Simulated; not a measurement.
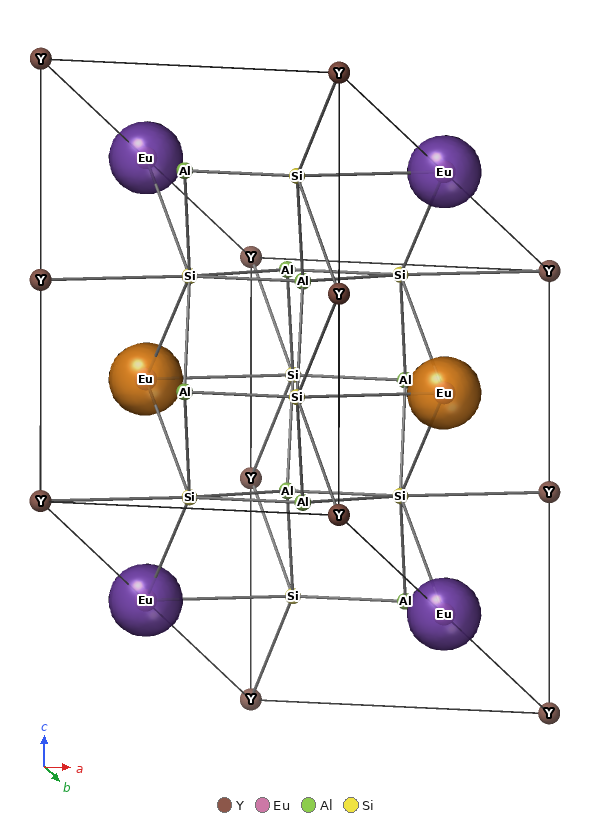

EuYAl4Si4. Isosurfaces of the spin density at +1 (orange) and −1 e/Å³ (purple), seen at an oblique angle. Sticks mark near contacts.

No Hubbard U on the f states and no spin–orbit coupling; the program warned that a starting moment wasn't kept; spin-polarised.

All numbers below come from an electronic-structure code, DFT PBE, scalar-relativistic, plane waves, PAW.

Q: Where is the spin, and how is it ordered?

A: The largest spin moments sit on Eu: +6.7 μB and −6.7 μB in one cell of 20 atoms: antiferromagnetic in this solution, which needn't be the ground state, with every nearest magnetic neighbour opposed. The cell of the calculation (20 atoms) carries 0.0 μB of net spin moment.

Time and hardware: the PBE cell relaxation behind this (20 atoms in its input) took 89 s on 8 threads of Intel Xeon 6975P-C (Granite Rapids), with a peak memory of 2.3 GiB. The host was shared, and the program was a development build.
